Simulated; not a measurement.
## C: a changed input and its effect

System: C (2 atoms in the cell).
Method of the first run: DFT, PBE, dispersion d3bj, plane waves, PAW, spin-polarised.

The structure derives from an entry of the Crystallography Open Database. Text and figures count atoms from 1; the logs count them from 0 in places.

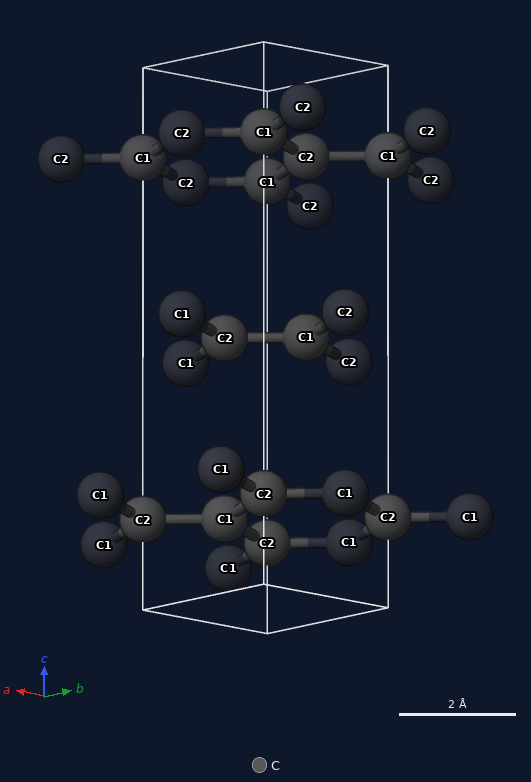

**Figure 1.** The input geometry (ball-and-stick view of the cell 3 times as large as that of the calculation, set on its symmetry axes, seen at an oblique angle; neighbours outside the cell are drawn fainter; atoms are numbered from 1 in the order of the input). Near neighbours in the crystal (not all of them lie inside the picture): C has 3 C at 1.42 Å.

Input, the first run:
```yaml
crystal:
  lattice:
    - [1.2280287114, 0.7090027071, 3.3470114498]
    - [-1.2280287114, 0.7090027071, 3.3470114498]
    - [0.0, -1.4180054142, 3.3470114498]
  atoms:
    - { symbol: C, position: [0.8334194958, 0.8334194958, 0.8334194958], spin: 3.0 }
    - { symbol: C, position: [0.1665805042, 0.1665805042, 0.1665805042], spin: 2.0 }
basis:
  ecutwfc: 420
kpoints:
  mp_grid: { grid: [12, 12, 12] }
hamiltonian:
  xc: pbe
  dispersion: d3bj
scf:
  occupations: { method: gaussian, width: 0.02 }
  algorithm: density_mixing
output:
  forces: true
  eigenvalues: true
  stress: true
magnetization:
  spin_polarized: true
```

Command:
```bash
dft run input.yaml --threads 1 --pin off --max-ram 2560MiB --backend cpu --events-out ev --progress --plain --runs-dir out
```

Hardware: 1 thread of Intel Xeon (Granite Rapids), 64 GiB of memory available, shared host.

Output, shortened to warnings, some set-up lines, iterations and results (the first run):
```
WARN: the starting moments were not kept: the SCF closed with an absolute magnetisation of 1.1e-6 μB, where they sum to 5 μB in size (2 sites). That is at most 0.1 of that sum. Measured as dr2_m measures the in/out step, that magnetisation stands 7.2e-13 eV from none, at or under the dr2_threshold of 1.0e-7 eV: it is no larger than a step whose dr2_m would equal this threshold. The system may …
Basis set: ecut = 420 eV, 329 PW (Γ), FFT grids on a1−a3, a2−a3, a3, exchange–correlation on 36×36×50 points (8 copies of the dense FFT grid, shifted against one another)
Symmetry: 6 space group operations
k-points: 189 of 1728 (time reversal used)
Initial density: superposition of atomic densities (chi_scale 0.1, normalization cell)
[...]
SCF iter   1: F=—  HF=-497.943508 eV  |F-HF|=—  |Δ(HF+E_count)|=         —  Δρ=2.31e-1 (↑1.66e-1 ↓2.31e-1)  dr2=2.75e0  dr2_m=5.76e0  M=0.344 μB ∫|m|=0.386 μB  β_m=0.30  …
SCF iter   2: F=—  HF=-499.725523 eV  |F-HF|=—  |Δ(HF+E_count)|=    1.78e0  Δρ=1.63e-1 (↑1.27e-1 ↓1.63e-1)  dr2=8.90e-1  dr2_m=3.17e0  M=0.149 μB ∫|m|=0.223 μB  β_m=0.30  …
SCF iter   3: F=—  HF=-500.788605 eV  |F-HF|=—  |Δ(HF+E_count)|=    1.06e0  Δρ=1.02e-1 (↑1.02e-1 ↓1.01e-1)  dr2=1.58e-2  dr2_m=1.63e0  M=0.069 μB ∫|m|=0.176 μB  β_m=0.30  …
SCF iter   4: F=—  HF=-501.478015 eV  |F-HF|=—  |Δ(HF+E_count)|=   6.89e-1  Δρ=7.29e-2 (↑7.29e-2 ↓7.22e-2)  dr2=3.84e-3  dr2_m=8.41e-1  M=0.028 μB ∫|m|=0.150 μB  β_m=0.30  …
SCF iter   5: F=—  HF=-501.823859 eV  |F-HF|=—  |Δ(HF+E_count)|=   3.46e-1  Δρ=5.08e-2 (↑5.08e-2 ↓5.08e-2)  dr2=4.19e-5  dr2_m=4.14e-1  M=0.028 μB ∫|m|=0.125 μB  β_m=0.30  …
[... 7 lines ...]
SCF iter  13: F=—  HF=-502.167469 eV  |F-HF|=—  |Δ(HF+E_count)|=   3.13e-7  Δρ=5.49e-5 (↑5.49e-5 ↓3.54e-5)  dr2=9.45e-7  dr2_m=9.27e-8  M=0.000 μB ∫|m|=0.001 μB  β_m=0.76  …
SCF iter  14: F=—  HF=-502.167469 eV  |F-HF|=—  |Δ(HF+E_count)|=   2.34e-9  Δρ=1.20e-5 (↑1.20e-5 ↓7.63e-6)  dr2=3.98e-8  dr2_m=5.58e-9  M=0.000 μB ∫|m|=0.000 μB  β_m=0.88  …
SCF iter  15: F=—  HF=-502.167469 eV  |F-HF|=—  |Δ(HF+E_count)|=   5.17e-9  Δρ=1.37e-6 (↑1.37e-6 ↓8.92e-7)  dr2=4.43e-10  dr2_m=9.70e-11  M=0.000 μB ∫|m|=0.000 μB  β_m=0.94  …
SCF iter  16: F=-502.167469 eV  HF=-502.167469 eV  |F-HF|=5.12e-13  |Δ(HF+E_count)|=  1.56e-10  Δρ=8.20e-8 (↑8.20e-8 ↓4.91e-8)  dr2=1.45e-12  dr2_m=3.36e-13  M=0.000 μB …
SCF 1 converged in 16 iterations: F = -502.167469 eV  dr2 = 1.45e-12
SCF converged after 16 iterations
Magnetization: 0.0000 μB (4.0000 up, 4.0000 down)
Absolute magnetization: 0.0000 μB (∫|ρ↑−ρ↓|, with the PAW one-centre terms)
Spin contamination: 0.0000 ħ² per cell (⟨S²⟩ above its minimum at these occupations)
Per-site moments (μB) at R_I (Å): [(2.457498596944776e-7, 0.5849276688380822), (-2.4061551946766906e-7, 0.5849276688380822)]
Free energy (F): -502.167469 eV
Harris-Foulkes:  -502.167469 eV  (|F-HF|=5.12e-13)
Internal energy: -502.167469 eV  (E = F + TS)
E sigma→0 (E₀):  -502.167469 eV
Fermi energy:    7.093716 eV
--- Per-component energies (eV) ---
  E_band       = -16.617718
  E_kinetic    = 182.542680
  E_local      = -305.753824  (includes V_loc(G=0)·N_el)
  E_nonlocal   = 54.773265
  E_hartree    = 92.326767
  E_xc         = -96.214923
  E_vxc        = -119.146096  (∫ρ·V_xc dr)
  E_paw        = -198.753822  (= ΣΔE_a)
  E_vpaw       = -13.687296  (= ΣTr[D̂ρ^β])
  E_aug_tail   = 0.000016  (compensation charges beyond the density's cutoff)
  E_ewald      = -230.773807
  E_disp       = -0.313821  (pairwise vdW)
  E_smearing   = -0.000000  (= −TS)
  E_closure    = -0.000000  (closes the sum)
  Σ components = -502.167469   (vs F -502.167469, Δ=0.00e0)
--- Forces (eV/Å), atoms counted from 1 ---
  atom   1  C     -0.00000000    -0.00000000    -0.00165518
  atom   2  C      0.00000000     0.00000000     0.00165515
  max |Σ_I F_I| component: 2.58e-8 eV/Å
--- Stress (GPa, compression-positive) ---
        4.914622      -0.000000      -0.000000
       -0.000000       4.914622       0.000000
       -0.000000       0.000000       0.008310
  P = ⅓ Tr σ = 3.2792 GPa (32.792 kbar)
```

For the second run the input was changed thus:
```diff
-    - [1.2280287114, 0.7090027071, 3.3470114498]
-    - [-1.2280287114, 0.7090027071, 3.3470114498]
-    - [0.0, -1.4180054142, 3.3470114498]
+    - [1.2346121954, 0.7128036834, 3.6709613201]
+    - [-1.2346121954, 0.7128036834, 3.6709613201]
+    - [0.0, -1.4256073668, 3.6709613201]
-    - { symbol: C, position: [0.8334194958, 0.8334194958, 0.8334194958], spin: 3.0 }
-    - { symbol: C, position: [0.1665805042, 0.1665805042, 0.1665805042], spin: 2.0 }
+    - { symbol: C, position: [0.8333725149, 0.8333725149, 0.8333725149], spin: 1.0 }
+    - { symbol: C, position: [0.1666274851, 0.1666274851, 0.1666274851], spin: 2.0 }
-  algorithm: density_mixing
```

Predict how the results change.

With the same functional and potentials, the second run lies 5.1 meV per atom higher. The gap on the mesh goes from 0.66 to 0.38 eV. The pressure goes from 3.28 to −1.79 GPa. The volume per atom goes from 8.74 to 9.69 Å³. The SCF takes 15 iterations against 16. The plane waves at Γ go from 329 to 367. On the same kind of shared host the second run took about 1.5 times as long.

Output, shortened to warnings, some set-up lines, iterations and results (the second run):
```
WARN: the starting moments were not kept: the SCF closed with an absolute magnetisation of 1.6e-6 μB, where they sum to 3 μB in size (2 sites). That is at most 0.1 of that sum. Measured as dr2_m measures the in/out step, that magnetisation stands 1.4e-12 eV from none, at or under the dr2_threshold of 1.0e-7 eV: it is no larger than a step whose dr2_m would equal this threshold. The system may …
Basis set: ecut = 420 eV, 367 PW (Γ), FFT grids on a1−a3, a2−a3, a3, exchange–correlation on 36×36×54 points (8 copies of the dense FFT grid, shifted against one another)
Symmetry: 6 space group operations
k-points: 189 of 1728 (time reversal used)
Initial density: superposition of atomic densities (chi_scale 0.1, normalization cell)
[...]
SCF iter   1: F=—  HF=-501.304211 eV  |F-HF|=—  |Δ(HF+E_count)|=         —  Δρ=1.53e-1 (↑9.84e-2 ↓1.53e-1)  dr2=2.63e0  dr2_m=2.27e0  M=0.059 μB ∫|m|=0.256 μB  β_m=0.30  …
SCF iter   2: F=—  HF=-501.881872 eV  |F-HF|=—  |Δ(HF+E_count)|=   5.78e-1  Δρ=1.10e-1 (↑6.86e-2 ↓1.10e-1)  dr2=1.59e0  dr2_m=1.12e0  M=0.028 μB ∫|m|=0.215 μB  β_m=0.30  …
SCF iter   3: F=—  HF=-501.673768 eV  |F-HF|=—  |Δ(HF+E_count)|=   2.08e-1  Δρ=5.61e-2 (↑5.61e-2 ↓5.52e-2)  dr2=4.81e-2  dr2_m=5.36e-1  M=0.028 μB ∫|m|=0.176 μB  β_m=0.30  …
SCF iter   4: F=—  HF=-501.920717 eV  |F-HF|=—  |Δ(HF+E_count)|=   2.47e-1  Δρ=3.93e-2 (↑3.88e-2 ↓3.93e-2)  dr2=1.47e-2  dr2_m=2.67e-1  M=0.028 μB ∫|m|=0.147 μB  β_m=0.30  …
SCF iter   5: F=—  HF=-502.042542 eV  |F-HF|=—  |Δ(HF+E_count)|=   1.22e-1  Δρ=2.77e-2 (↑2.71e-2 ↓2.77e-2)  dr2=7.03e-4  dr2_m=1.33e-1  M=0.028 μB ∫|m|=0.123 μB  β_m=0.30  …
[... 6 lines ...]
SCF iter  12: F=—  HF=-502.157329 eV  |F-HF|=—  |Δ(HF+E_count)|=   9.94e-5  Δρ=1.20e-4 (↑1.04e-4 ↓1.20e-4)  dr2=4.64e-7  dr2_m=2.15e-6  M=0.000 μB ∫|m|=0.004 μB  β_m=0.87  …
SCF iter  13: F=—  HF=-502.157335 eV  |F-HF|=—  |Δ(HF+E_count)|=   5.98e-6  Δρ=2.50e-5 (↑2.02e-5 ↓2.50e-5)  dr2=1.51e-8  dr2_m=8.85e-8  M=0.000 μB ∫|m|=0.001 μB  β_m=0.94  …
SCF iter  14: F=—  HF=-502.157335 eV  |F-HF|=—  |Δ(HF+E_count)|=   2.89e-7  Δρ=9.57e-7 (↑9.57e-7 ↓9.30e-7)  dr2=5.50e-11  dr2_m=1.44e-10  M=0.000 μB ∫|m|=0.000 μB  β_m=0.97  …
SCF iter  15: F=-502.157335 eV  HF=-502.157335 eV  |F-HF|=1.88e-12  |Δ(HF+E_count)|=  3.94e-10  Δρ=1.18e-7 (↑1.18e-7 ↓1.16e-7)  dr2=5.41e-12  dr2_m=1.70e-12  M=0.000 μB …
SCF 1 converged in 15 iterations: F = -502.157335 eV  dr2 = 5.41e-12
WARN: the starting moments were not kept: the SCF closed with an absolute magnetisation of 1.6e-6 μB, where they sum to 3 μB in size (2 sites). That is at most 0.1 of that sum. Measured as dr2_m measures the in/out step, that magnetisation stands 1.4e-12 eV from none, at or under the dr2_threshold …
SCF converged after 15 iterations
Magnetization: 0.0000 μB (4.0000 up, 4.0000 down)
Absolute magnetization: 0.0000 μB (∫|ρ↑−ρ↓|, with the PAW one-centre terms)
Spin contamination: 0.0000 ħ² per cell (⟨S²⟩ above its minimum at these occupations)
Per-site moments (μB) at R_I (Å): [(-3.1125403478030545e-7, 0.5880631465386816), (4.365937115237954e-7, 0.5880631465386816)]
Free energy (F): -502.157335 eV
Harris-Foulkes:  -502.157335 eV  (|F-HF|=1.88e-12)
Internal energy: -502.157335 eV  (E = F + TS)
E sigma→0 (E₀):  -502.157335 eV
Fermi energy:    5.995626 eV
--- Per-component energies (eV) ---
  E_band       = -25.029256
  E_kinetic    = 181.461697
  E_local      = -354.749025  (includes V_loc(G=0)·N_el)
  E_nonlocal   = 54.526895
  E_hartree    = 113.012241
  E_xc         = -95.899982
  E_vxc        = -118.722329  (∫ρ·V_xc dr)
  E_paw        = -198.658465  (= ΣΔE_a)
  E_vpaw       = -13.570997  (= ΣTr[D̂ρ^β])
[...]
```

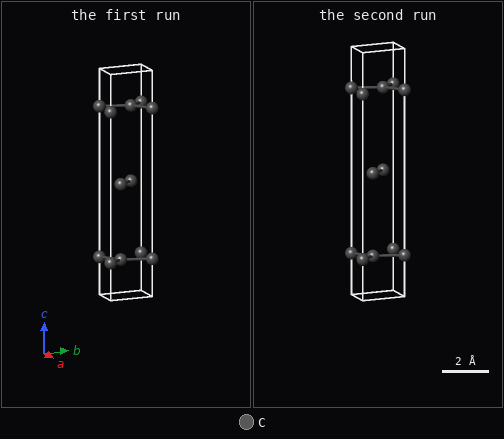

**Figure 2.** The two input geometries at one scale (ball-and-stick view of the cell 3 times as large as that of the calculation, set on its symmetry axes, seen slightly off an axis). The atoms keep their places relative to the cell (all moves are under 0.005 Å). The volume changes by +10.9 %, with a = b 2.456 → 2.469 Å (+0.5 %), c 10.041 → 11.013 Å (+9.7 %). Among the contacts that change: C–C 1.418 → 1.426 Å.

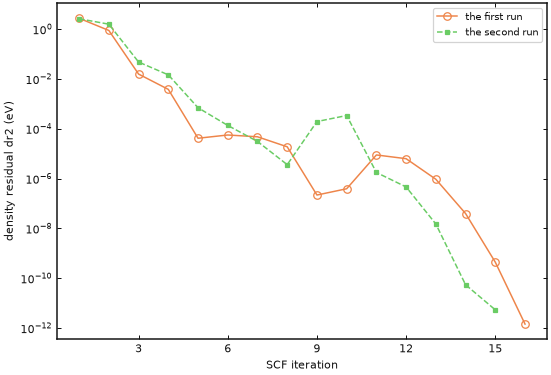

**Figure 3.** Convergence of the two runs: density residual dr2 against the SCF iteration. The first run takes 16 iterations in all, and the second run takes 15.

The two runs side by side:

| quantity | the first run | the second run |
| --- | --- | --- |
| outcome | converged | converged |
| free energy per atom (eV) | −251.0837 | −251.0787 |
| gap on the mesh (eV) | 0.66 | 0.38 |
| net moment of the cell (μB) | 0.00 | 0.00 |
| absolute moment of the cell (μB) | 0.00 | 0.00 |
| pressure (GPa) | 3.28 | −1.79 |
| volume per atom (Å³) | 8.74 | 9.69 |
| largest force (eV/Å) | 0.002 | 0.001 |
| SCF iterations | 16 | 15 |
| irreducible k-points | 189 | 189 |
| plane waves at Γ | 329 | 367 |
| wall time (shared host) | 7.4 s | 11 s |

For both runs: Warnings: starting moments were lost or changed.
